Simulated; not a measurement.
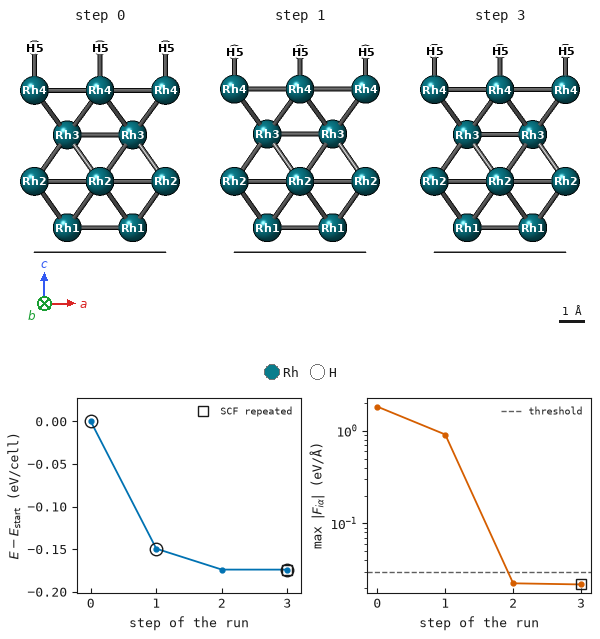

Frames of a constrained relaxation of a slab of composition HRh4 (cut from the Fm-3m phase), marked on the history of the run. Style: ball-and-stick. Shown: the 2 × 3 repeat of the cell, outlined in the plane, without the vacuum, along the b axis.

Case: H put at a top Rh site. The slab is the (1 0 0) face of Rh with H on it. 2 atoms are held fixed.

All numbers below come from an electronic-structure code, DFT PBEsol, scalar-relativistic, plane waves, PAW. (plane-wave cutoff 420 eV; k-point mesh 11 × 11 × 1; occupations gaussian; smearing width 0.1 eV; no spin polarisation; dipole correction; atoms relaxed in a fixed cell; force threshold 0.03 eV/Å; at most 70 steps)

Q: What happens along the run?

A: The largest move is that of H5, 0.14 Å along the normal (−c). By element the largest moves are H 0.14 Å, Rh 0.03 Å. The cell stays as it was. Some distances before and after: Rh4–H5 1.740 → 1.566 Å, Rh2–Rh3 2.676 → 2.688 Å, Rh3–Rh4 2.621 → 2.631 Å. The energy falls by 0.174 eV per cell of the calculation in 2 accepted moves (3 points after the start). Largest force component left free by the constraints: 1.8 eV/Å at the start, 0.022 eV/Å at the end. 1 step only repeated the SCF at the same geometry. Cost: 94 s on 1 thread of Arm Neoverse V1, with other jobs on the host, peak memory 0.41 GiB. From step 0 to 1: H5 moves most (0.18 Å), energy −0.149 eV per cell of the calculation. From step 1 to 3: H5 moves most (0.03 Å), energy −24.6 meV per cell of the calculation.

Limits of the set-up: the periodic images lie only 2.7 Å apart, so the values are limited by the cell's size.
